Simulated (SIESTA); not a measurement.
System: rutile-type SnO₂, space group P4_2/mnm, 6 atoms in the cell. The cell is scaled at fixed shape and fractional positions. At 12.16 Å³/atom, a = 4.769 Å, c = 3.208 Å (tetragonal axes). Level of theory: LDA, PseudoDojo 0.4 standard (LDA files), no spin polarisation, no spin-orbit coupling, 4×4×6 k mesh, Fermi-Dirac smearing of 0.05 eV; code SIESTA.

At 12.16 Å³/atom the lowest conduction levels at the points plotted lie 0.68 eV (Γ), 3.91 eV (X), 4.22 eV (M) and 4.32 eV (A) above the valence top at Γ.

**How does each level move from 11.45 Å³/atom to 12.64 Å³/atom?**

Γ falls by 1.14 eV, X falls by 1.05 eV, M falls by 1.06 eV and A falls by 1.00 eV. Straight lines against ln V have slopes of −11.5 eV at Γ, −10.6 eV at X, −10.6 eV at M and −10.1 eV at A. The lowest is the one at Γ, over the whole range, so among these points the gap stays direct.

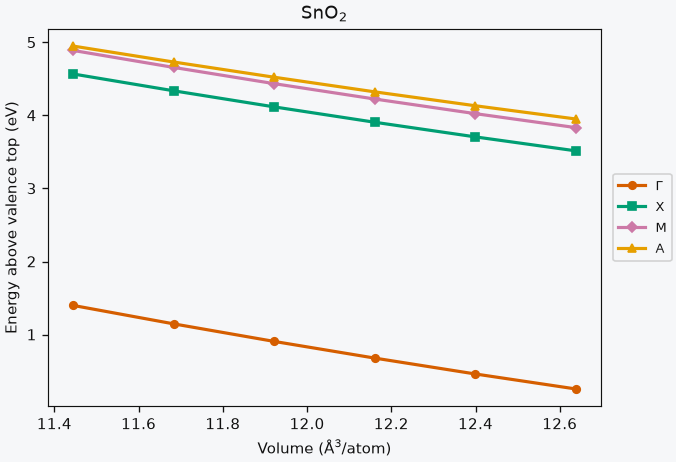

Lowest conduction level at each named k point, counted from the valence-band top at Γ.

| volume | Γ (eV) | X (eV) | M (eV) | A (eV) |
| --- | --- | --- | --- | --- |
| 11.45 Å³/atom | 1.40 | 4.57 | 4.89 | 4.95 |
| 11.68 Å³/atom | 1.15 | 4.34 | 4.66 | 4.73 |
| 11.92 Å³/atom | 0.91 | 4.12 | 4.43 | 4.52 |
| 12.16 Å³/atom | 0.68 | 3.91 | 4.22 | 4.32 |
| 12.40 Å³/atom | 0.46 | 3.71 | 4.02 | 4.13 |
| 12.64 Å³/atom | 0.26 | 3.52 | 3.83 | 3.95 |

The basis of atomic orbitals isn't converged, which shifts gaps and empty levels. LDA, GGA and most meta-GGA functionals understate gaps.

Run times: 6 timed runs behind this (LDA single point; inputs of 6 atoms) took 5.1 to 6.7 min of wall time each (median 6.2 min), on one thread of Intel Xeon at 2.5 GHz (Skylake/Cascade Lake). Launch command of the longest: `siesta < SnO2.fdf > SnO2.out 2>&1`. The hosts were shared with other jobs.
